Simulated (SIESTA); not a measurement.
## RuSi: 7 runs along one coordinate

System: RuSi (8 atoms in the cell).
Method: Kohn-Sham DFT of a periodic cell, PBEsol, PseudoDojo 0.4 standard, converted to PSML, no spin polarisation (SIESTA 5.4.2).

The 7 runs differ only in the geometry, by an even scaling of the cell at fixed fractional positions. The structure derives from a Materials Project entry.

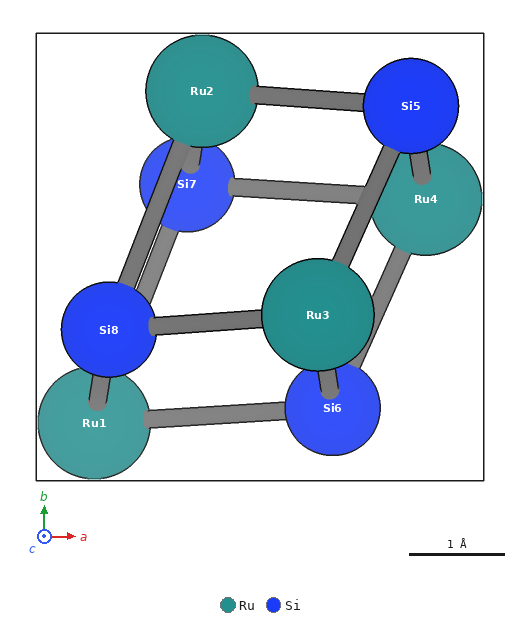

Figure 1. The structure of run 4 (ball-and-stick view of the cell of the calculation, along the c axis; atoms are numbered from 1 in the order of the input). An atom can appear more than once, as a periodic image.

**Input of run 4**
```
SystemName                      SiRu
SystemLabel                     SiRu
NumberOfSpecies                 2
NumberOfAtoms                   8
%block ChemicalSpeciesLabel
  1  44 Ru
  2  14 Si
%endblock ChemicalSpeciesLabel

LatticeConstant                 1.0 Ang
%block LatticeVectors
     4.7085953800     0.0000000000     0.0000000000
     0.0000000000     4.7085953800     0.0000000000
     0.0000000000     0.0000000000     4.7085953800
%endblock LatticeVectors
AtomicCoordinatesFormat         Fractional
%block AtomicCoordinatesAndAtomicSpecies
     0.1294055100     0.1294055100     0.1294055100  1  Ru
     0.3705944900     0.8705944900     0.6294055100  1  Ru
     0.6294055100     0.3705944900     0.8705944900  1  Ru
     0.8705944900     0.6294055100     0.3705944900  1  Ru
     0.8375777300     0.8375777300     0.8375777300  2  Si
     0.6624222700     0.1624222700     0.3375777300  2  Si
     0.3375777300     0.6624222700     0.1624222700  2  Si
     0.1624222700     0.3375777300     0.6624222700  2  Si
%endblock AtomicCoordinatesAndAtomicSpecies

%block kgrid.MonkhorstPack
    4   0   0  0.0
    0   4   0  0.0
    0   0   4  0.0
%endblock kgrid.MonkhorstPack
XC.Functional                   GGA
XC.Authors                      PBEsol
PAO.BasisSize                   DZP
PAO.EnergyShift                 0.003 Ry
Mesh.Cutoff                     800 Ry
OccupationFunction              FD
ElectronicTemperature           0.05 eV
MaxSCFIterations                120
SCF.MustConverge                false
SCF.Mixer.Method                Pulay
SCF.Mixer.Weight                0.25
SCF.Mixer.History               8
SCF.DM.Tolerance                5.0e-05
SCF.H.Tolerance                 1.0e-03 eV
WriteForces                     true
Charge.Mulliken                 end
%block PAO.Basis
  Ru 5
  n=4 0 2
    3.003 0.000
  n=5 0 2
    8.548 0.000
  n=4 1 2
    3.442 0.000
  n=5 1 1
    8.548
  n=4 2 2
    5.925 0.000
%endblock PAO.Basis
```

Command:
```bash
siesta SiRu.fdf > SiRu.out 2>&1
```

Lattice vectors (Å) and fractional positions of run 4:
```
   4.708595    0.000000    0.000000
   0.000000    4.708595    0.000000
   0.000000    0.000000    4.708595
Ru  0.129406  0.129406  0.129406
Ru  0.370594  0.870594  0.629406
Ru  0.629406  0.370594  0.870594
Ru  0.870594  0.629406  0.370594
Si  0.837578  0.837578  0.837578
Si  0.662422  0.162422  0.337578
Si  0.337578  0.662422  0.162422
Si  0.162422  0.337578  0.662422
```

Run 5 differs from it as follows:
```diff
-     4.7085953800     0.0000000000     0.0000000000
-     0.0000000000     4.7085953800     0.0000000000
-     0.0000000000     0.0000000000     4.7085953800
+     4.7397790396     0.0000000000     0.0000000000
+     0.0000000000     4.7397790396     0.0000000000
+     0.0000000000     0.0000000000     4.7397790396
```

**Results, with one run withheld**

```tsv
run	volume per atom (Å³)	free energy per atom, from the lowest run given (meV)	pressure (GPa)	gap on the mesh (eV)
1	12.266	46.26	19.39	0.25
2	12.527	20.49	12.40	0.24
3	12.788	5.46	6.20	0.23
4	13.049	0.00	0.66	0.23
5	13.310	?	?	?
6	13.571	13.87	−8.83	0.22
7	13.832	31.58	−12.81	0.21
```

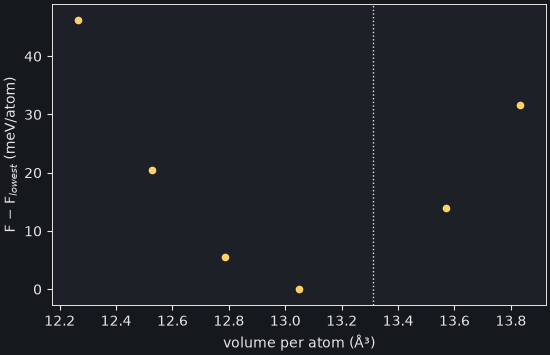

Figure 2. Free energy per atom of the runs given; the dotted line marks run 5.

Fit the runs given and predict run 5.

A cubic polynomial in V^(−2/3) (the Birch–Murnaghan form), fitted to the 6 runs given, misses them by at most 0.02 meV per atom. With x = V^(−2/3) − 0.18100 Å⁻², it reads F = 0.48162 + 1284.4 x + 7.3924e+05 x² + 1.0299e+06 x³ (meV per atom). At run 5 it gives 3.09 meV per atom, and the run itself gives 3.08. The slope of the fit gives a pressure −dF/dV of −4.35 GPa there, and the run prints −4.33 GPa. The fit has its minimum at 13.080 Å³ per atom, where V d²F/dV² gives 260 GPa. Cell shape and fractional positions are held, so this is the stiffness under even scaling; the relaxed bulk modulus wasn't computed. The gap on the mesh goes, without turning, from 0.25 eV in run 1 to 0.21 eV in run 7; run 5 has 0.22 eV. These are gaps of this functional on this mesh, which can miss the band edges; they aren't the measured gap.

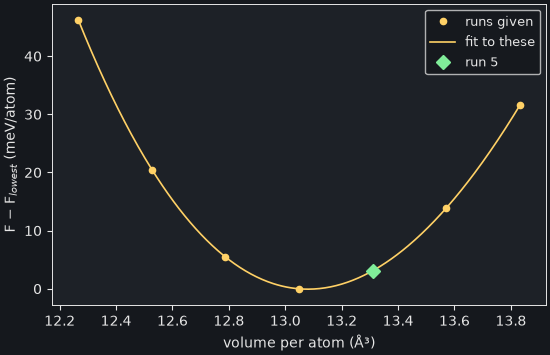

Figure 3. The fit and the withheld run.

**Some lines of the output (run 5)**
```
[...]
outcell: Cell volume (Ang**3)        :    106.4815
stepf: Fermi-Dirac step function
siesta: Etot    =    -11444.224831
siesta: FreeEng =    -11444.225098
        iscf     Eharris(eV)        E_KS(eV)     FreeEng(eV)     dDmax    Ef(eV) dHmax(eV)
siesta: E_KS(eV) =           -11460.2492
siesta: E_KS - E_eggbox =    -11460.2492
siesta: Etot    =    -11460.249171
siesta: FreeEng =    -11460.262967
siesta:         Fermi =      -5.583613
siesta: Cell volume =        106.481531 Ang**3
    Orbital volume contribution        =          10.116617 eV
```

Notes: Points of doubt noted for this run: mulliken charges of long orbitals. With a small basis of atomic orbitals these values can differ much from converged plane-wave results.

Cost: 7 timed runs behind this (PBEsol single point; inputs of 8 atoms) took 3.2 to 4.8 min of wall time each (median 4.7 min), on one thread of Intel Xeon 6975P-C (Granite Rapids). The hosts were shared with other jobs, which can slow a run.
